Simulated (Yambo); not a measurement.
System: zincblende BeS, space group F-43m, 2 atoms in the primitive cell; cubic a = 4.850 Å. Starting point: PBEsol, PseudoDojo 0.4.1 SR PBEsol standard, no spin polarisation, no spin-orbit coupling, 6×6×6 k mesh, 1197 eV cutoff, fixed occupations (Yambo 5.3.0). Many-body step: HF with cutoff of exchange and Vxc 88 Ry.

In PBEsol the smallest gap over these k points is 2.93 eV, with direct gaps of 5.59 eV at Γ, 5.60 eV at X and 6.41 eV at L.

**What does HF give?**

Over the k points that were corrected, the smallest gap goes from 2.93 eV in PBEsol (Γ to X) to 9.98 eV in HF (Γ to X), a change of +7.05 eV (+241 %). Counted from the valence top, the lowest empty level moves by +8.07 eV at Γ, +7.05 eV at X and +7.84 eV at L; over the 16 points that were corrected the shifts run from +7.05 to +8.13 eV: a spread of 1.08 eV on a mean of 7.69 eV, so one scissor shift doesn't describe this level. Only two empty levels a point were corrected, so a higher one could drop under them. The top filled level also moves against the valence top, by −0.95 eV at (0.17, −0.50, −0.33). Down to 3.2 eV under the top, the filled levels drop by about 0.32 eV more for each eV of depth, so the valence band is stretched by about 32 %.

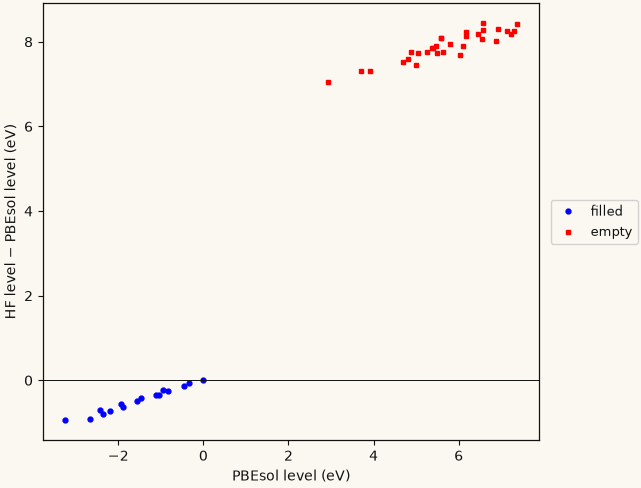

Change of each level from PBEsol to HF against its PBEsol energy, both sets counted from their own valence top. Levels over 8 eV under the top or 5 eV above the conduction bottom aren't drawn.

| k point | PBEsol direct gap (eV) | HF direct gap (eV) |
| --- | --- | --- |
| Γ | 5.59 | 13.67 |
| X | 5.60 | 13.57 |
| L | 6.41 | 14.60 |

Hartree-Fock has no screening and overstates gaps by far. The k mesh is thin for exact exchange.

Timing: the Yambo run behind this (2 atoms in its input) needed 12 s on one thread of Arm Neoverse V1. The host was shared, so the time is rough. The ground-state run before it isn't counted.
